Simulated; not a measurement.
System: rocksalt BaTe, space group Fm-3m (No. 225), 2 atoms in the primitive cell, in a cell relaxed beforehand; cubic a = 7.062 Å. Here all lengths are changed by ±0.5 %, and the atoms are carried along without relaxing. Computed with an electronic-structure code: r2SCAN, built-in PAW set, no spin polarisation, no spin-orbit coupling, 6×6×6 k mesh, 500 eV cutoff.

Unstrained, the conduction levels that are followed lie 2.00 eV (X) and 4.56 eV (L) above the valence top at Γ.

How will the band edges respond?

Answer. For each 1 % of strain: +55 meV at X and −42 meV at L. Over dlnV = 3 % that gives deformation potentials of +1.8 eV at X and −1.4 eV at L, against the valence top.

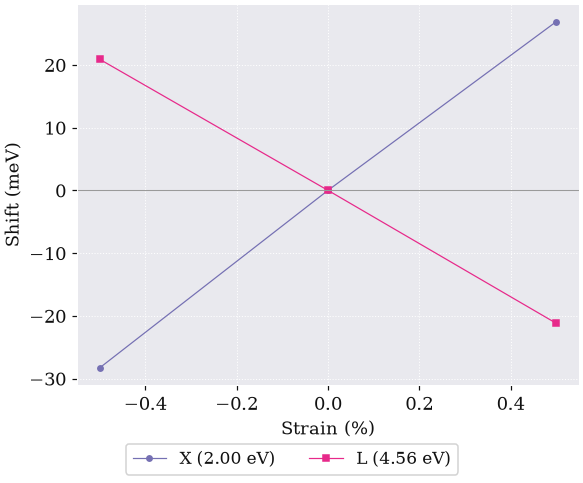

Shifts of the lowest conduction level at the points named, against the centre of the valence top at Γ (unstrained energies in the legend). The lowest empty level at Γ is degenerate or close to the next one, and isn't followed.

Spin-orbit coupling is left out, which matters for Ba and Te. The PAW data sets were made with another functional. LDA, GGA and most meta-GGA functionals understate gaps.

Run times: 3 timed runs behind this (inputs of 2 atoms) took 6.6 to 6.8 s of wall time each, on one thread of Arm Neoverse V1. Launch command: `dft run input.yaml --threads 1 --pin off --max-ram 3072MiB --backend cpu --events-out ev --progress --plain --runs-dir out`. The hosts were shared with other jobs. The program was a development build.
